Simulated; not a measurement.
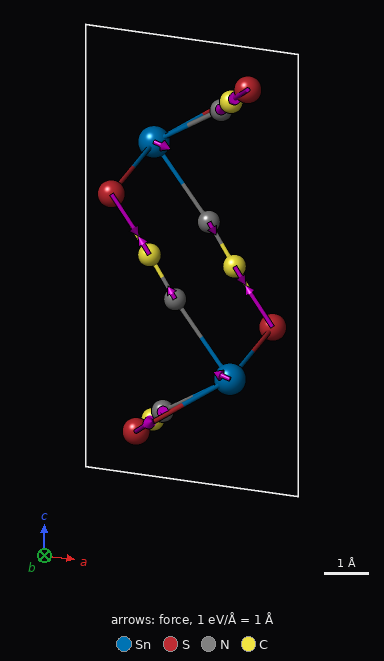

Starting geometry of solid SnC$_{2}$S$_{2}$N$_{2}$ (set up in P-1) with the computed forces as purple arrows. Style: ball-and-stick. Shown: the cell of the calculation, along the b axis.

The start goes back to a measured structure.

The calculation used DFT, PAW plane waves, r2SCAN.

Input
```yaml
crystal:
  lattice:
    - [4.943692, 0.0, 0.0]
    - [-0.323156, 5.735238, 0.0]
    - [-1.314052, -1.934293, 10.050664]
  atoms:
    - { symbol: Sn, position: [0.67838, 0.18264, 0.24364] }
    - { symbol: Sn, position: [0.32162, 0.81736, 0.75636] }
    - { symbol: S, position: [0.23741, 0.86145, 0.09592] }
    - { symbol: S, position: [0.76259, 0.13855, 0.90408] }
    - { symbol: S, position: [0.1209, 0.2832, 0.62518] }
    - { symbol: S, position: [0.8791, 0.7168, 0.37482] }
    - { symbol: "N", position: [0.3627, 0.4093, 0.15043] }
    - { symbol: "N", position: [0.6373, 0.5907, 0.84957] }
    - { symbol: "N", position: [0.4208, 0.2229, 0.40715] }
    - { symbol: "N", position: [0.5792, 0.7771, 0.59285] }
    - { symbol: C, position: [0.3161, 0.598, 0.12839] }
    - { symbol: C, position: [0.6839, 0.402, 0.87161] }
    - { symbol: C, position: [0.3003, 0.2494, 0.49937] }
    - { symbol: C, position: [0.6997, 0.7506, 0.50063] }
kpoints:
  mp_grid: { grid: [4, 3, 2], shift: [0.0, 0.5, 0.0] }
magnetization:
  spin_polarized: false
scf:
  occupations: { method: fermi_dirac }
  lower_state_search: "off"
hamiltonian:
  pseudopotentials: { kind: paw }
  xc: r2scan
basis:
  ecutwfc: 500
  fft_grid_basis: typed
relax:
  max_steps: 40
  cell: { p_target: 0.0 }
output:
  forces: true
  stress: true
  eigenvalues: true
  bader: false
  populations: true
  elf: true
  write_potential: true
  volumetric_format: npy
  dos:
    e_range: [-12, 8]
    de: 0.05
    projected: { site_lists: { C: [C], "N": ["N"], S: [S], Sn: [Sn] } }
    method: { smearing: { sigma: 0.1, scheme: gaussian } }
  write_density: true
checkpoint:
  read: saved_state
```

Run as
```bash
dft run input.yaml --threads 2 --pin off --max-ram 3584MiB --backend cpu --events-out ev --progress --plain --runs-dir out
```

Question: Is this structure relaxed? If not, where do the atoms go?

Answer: It isn't relaxed: the largest force vector, on S atoms, is 1.18 eV/Å. The final displacements follow the starting forces only in part (cosine between the two patterns 0.46). The energy falls by 12.0 meV per atom in 9 accepted moves (11 points after the start). Largest force component: 1.1 eV/Å at the start, 0.0077 eV/Å at the end. Pressure: −2.47 GPa at the start and 0.02 GPa at the end. The line search rejected the trial step at point 3 of the run, counted from 0. At 1 point the geometry stayed and the basis and grid were re-selected for the new cell (energy shift of 0.1 meV per atom at most each time). The largest moves relative to the cell, 0.17 Å, are those of Sn1 and Sn2. Sn2 goes roughly along [1 −1 0]. By element the largest moves are Sn 0.17 Å, N 0.08 Å, S 0.07 Å, C 0.05 Å. Cell: a 4.944 → 5.083 Å (+2.8 %), b 5.744 → 5.695 Å (−0.9 %), c 10.319 → 10.474 Å (+1.5 %), α 100.4° → 101.1°, β 97.3° → 96.3°, γ 93.2° → 93.9°. Volume +3.3 %. Among the contacts that change: Sn1–S6 3.171 → 3.042 Å, Sn1–N7 2.314 → 2.222 Å, Sn1–N9 2.228 → 2.176 Å, S3–C11 1.664 → 1.620 Å. Among the angles between lasting bonds that change: N7–Sn1–N9 83.3° → 86.1°. The space group stays P-1 (No. 2).

Run time: the run behind this (14 atoms in its input) took 7.3 min (wall time) on 2 threads of Intel Xeon Platinum 8259CL (Skylake/Cascade Lake), with a peak memory of 1.4 GiB. The host was shared, and the program was a development build.
